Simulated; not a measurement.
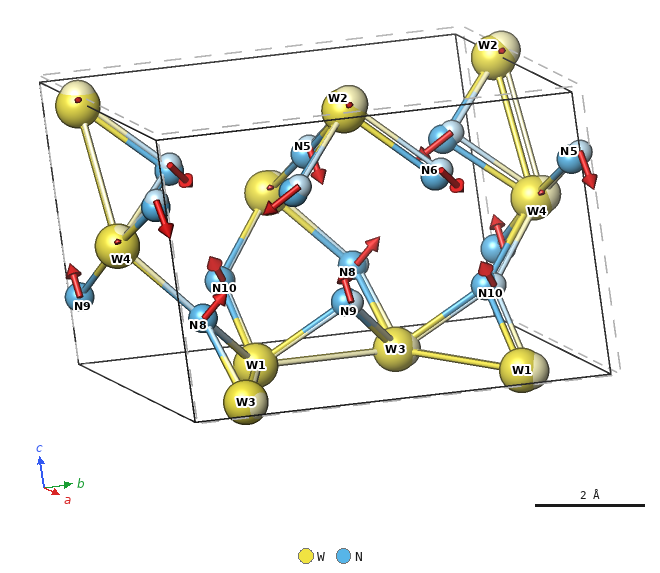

A crystal of W2N3 (set up in Cm), drawn pale, and a changed version of it, drawn solid. The red arrows show how the atoms are displaced (without the part that the change of the cell carries along), magnified 20 times. Style: ball-and-stick. Shown: the conventional cell (2 times the calculation's cell), slightly off an axis. Lengths and directions refer to the drawn axes.

Level of theory: DFT PBE, scalar-relativistic, plane waves, PAW. Set-up: plane-wave cutoff 420 eV; k-point mesh 8 × 8 × 8; occupations gaussian; smearing width 0.1 eV; no spin polarisation.

Question: What was done to the structure, and with what result?

Answer: The volume is changed by −6.0 %. The cell's shape and the atoms are relaxed at that volume. The energy rises by 36.6 meV per atom. The pressure goes from 0.0 to 18.7 GPa. Both are metals. The drawn cell changes as follows: a 5.021 → 4.929 Å (−1.8 %), b 8.642 → 8.479 Å (−1.9 %), c 5.366 → 5.238 Å (−2.4 %); the volume changes by −6.0 %. The largest moves relative to the cell, 0.044 Å, are those of N atoms. Largest moves by element: N 0.044 Å, W 0.005 Å. Among the bonded contacts that change: W–W 2.909 → 2.831 to 2.851 Å, W–W 2.988 → 2.919 Å, W–W 2.744 → 2.685 Å, W–W 2.933 → 2.874 Å. The space group stays Cm (No. 8).

Wall-clock times with 10 atoms in the input: PBE fixed-volume relaxation, 3.8 min on 2 threads of Intel Xeon Platinum 8259CL (Skylake/Cascade Lake); PBE cell relaxation, 7.6 min on 2 threads of Arm Neoverse V1. This isn't a like-for-like benchmark. The hosts were shared with other jobs. The program was a development build.
